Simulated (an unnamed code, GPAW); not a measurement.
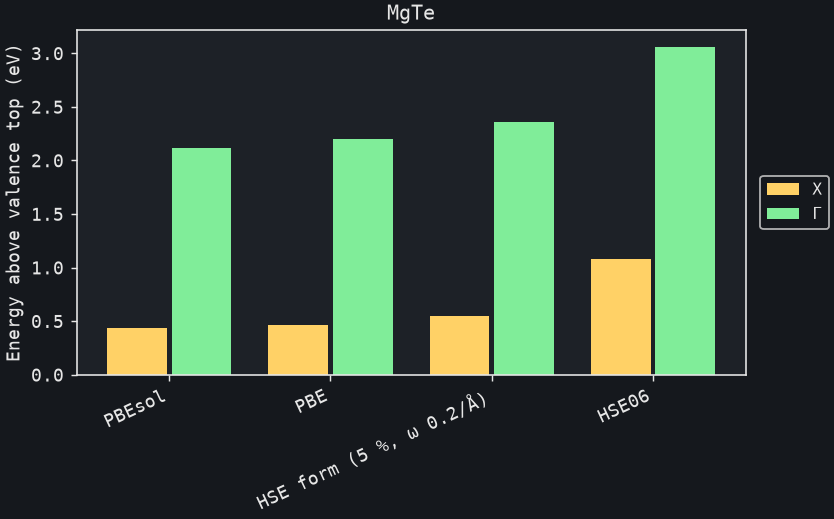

Lowest conduction level at each named k point, counted from the valence-band top at Γ, by several methods on one cell of rocksalt MgTe, space group Fm-3m (No. 225), 2 atoms in the primitive cell; cubic a = 5.945 Å. All runs are without spin-orbit coupling and carry no moments.

| method | program | X (eV) | Γ (eV) |
| --- | --- | --- | --- |
| PBEsol | unnamed code | 0.44 | 2.12 |
| PBE | unnamed code | 0.46 | 2.20 |
| HSE form (5 %, ω 0.2/Å) | unnamed code | 0.55 | 2.36 |
| HSE06 | unnamed code | 1.08 | 3.06 |

### What does G0W0@PBE give? It was run as: PBE, GPAW PAW data sets (gpaw-data 1.2.1), 4×4×4 k mesh, 600 eV cutoff, Fermi-Dirac smearing of 0.001 eV (GPAW 26.7.0), G0W0 with response cutoff 250 eV, frequency model plasmon pole and response bands 471, extrapolated in the response cutoff.

It starts from PBE, whose row gives 0.46 eV at X in another program. G0W0@PBE gives 1.22 eV at X and 3.23 eV at Γ, which is +0.76 eV from PBE at X.

### How do the methods rank at X?

From low to high: PBEsol 0.44, PBE 0.46, HSE form (5 %, ω 0.2/Å) 0.55, HSE06 1.08, G0W0@PBE 1.22 eV. Too close to rank are PBEsol against PBE, PBE against HSE form (5 %, ω 0.2/Å) (different meshes) and HSE06 against G0W0@PBE (different programs, potentials, meshes and cutoffs).

### Do the methods agree on which of these conduction levels is lowest?

Yes: all put it at X.

Settings. PBEsol: unnamed-code PAW, 8×8×8 k mesh, 420 eV cutoff, Fermi-Dirac smearing of 0.05 eV (unnamed code). PBE: unnamed-code PAW, 8×8×8 k mesh, 420 eV cutoff, Gaussian smearing of 0.025 eV (unnamed code). HSE form (5 %, ω 0.2/Å): unnamed-code PAW, 4×4×4 k mesh, 420 eV cutoff, Fermi-Dirac smearing of 0.05 eV (unnamed code). HSE06: unnamed-code PAW, 6×6×6 k mesh, 420 eV cutoff, Fermi-Dirac smearing of 0.05 eV (unnamed code).

These are five of the 17 methods that were run on this cell. The runs come from different programs and meshes, which adds differences of its own. Spin-orbit coupling is left out, which matters for Te. The usual form of MgTe is wurtzite or NiAs-type. PBEsol, HSE form (5 %, ω 0.2/Å) and HSE06: the PAW data sets were made with another functional. LDA, GGA and most meta-GGA functionals understate gaps. HSE form (5 %, ω 0.2/Å): the k mesh is coarse, so the values aren't converged, least of all with exact exchange. HSE06: the k mesh is thin for exact exchange. G0W0@PBE: the k mesh is coarse, so the values aren't converged. G0W0@PBE: the quasiparticle gap is taken among the few k points that were corrected. G0W0@PBE: the long-wavelength limit can be off by a per cent or two.

Run times (inputs of 2 atoms): PBEsol band structure in the unnamed code, 0.88 s on 2 threads; PBE single point in the unnamed code, 1.4 s on 2 threads; HSE06 band structure in the unnamed code, 58 s on one NVIDIA H100 GPU, with 2 threads. The hosts were shared, so the times are rough. The unnamed code was a development build.
